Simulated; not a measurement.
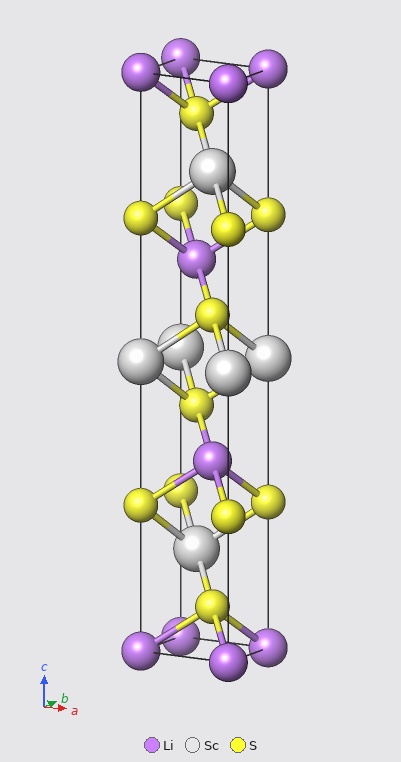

An orthographic ball-and-stick view of the structure, slightly off an axis. Thin lines show the conventional unit cell, with boundary atoms drawn in all their periodic places.

Read off the composition.

Answer. LiScS$_{2}$. The cell holds 3 Li, 3 Sc, 6 S, counting shared atoms by their share.

Identify the Bravais lattice.

Answer. Rhombohedral (trigonal R) lattice; the crystal system is trigonal.

What space-group symmetry does the structure have?

Answer. R-3m (No. 166), with Li on 3a, Sc on 3b and S on 6c.

Structure type?

Answer. Α-NaFeO₂ type.

How far does the bonding extend?

Answer. With all bonds counted the structure is a three-dimensional framework. Leaving out the bonds to Li, what remains is ScS2 layers parallel to (001).

Source of the structure: a structure listed in the Materials Project. The cell was then strained or its atoms displaced on purpose. The program was used for an electronic-structure calculation on it.

At this level of theory the cell isn't at rest (compressed, at 6 GPa), so its distances can differ from those at equilibrium, the more so the softer the solid.

The PBE single point behind this (4 atoms in its input) took 13 s of wall time on one thread (processor not recorded). Command: `dft run input.yaml --threads 1 --pin off --max-ram 1331MiB --backend cpu --events-out ev --progress --plain --runs-dir out`. The program was a development build.
